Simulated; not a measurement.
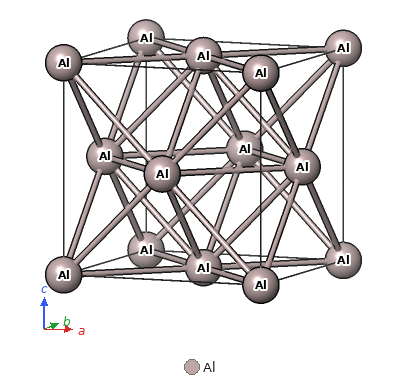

A ball-and-stick rendering, viewed slightly off an axis. One conventional unit cell is framed, with atoms on its boundary repeated.

Cell: a = 4.02 Å, b = 4.02 Å, c = 4.02 Å, α = 90.00°, β = 90.00°, γ = 90.00°.

### What is the number of atoms per cell?

4 (aluminium), counting shared atoms by their share.

### What are the crystal system and the lattice centring?

Face-centred cubic.

### In how many dimensions do the bonds extend?

The bonds build a three-dimensional framework.

The model was built from a structure as deposited in the Crystallography Open Database. It is drawn as it came out of a relaxation with DFT PBEsol, scalar-relativistic, plane waves, PAW.

Time and hardware: a run of the PBEsol cell relaxation behind this needed 7.2 s of wall time on one thread of Intel Xeon Platinum 8175M (Skylake/Cascade Lake). Shared host; development build.
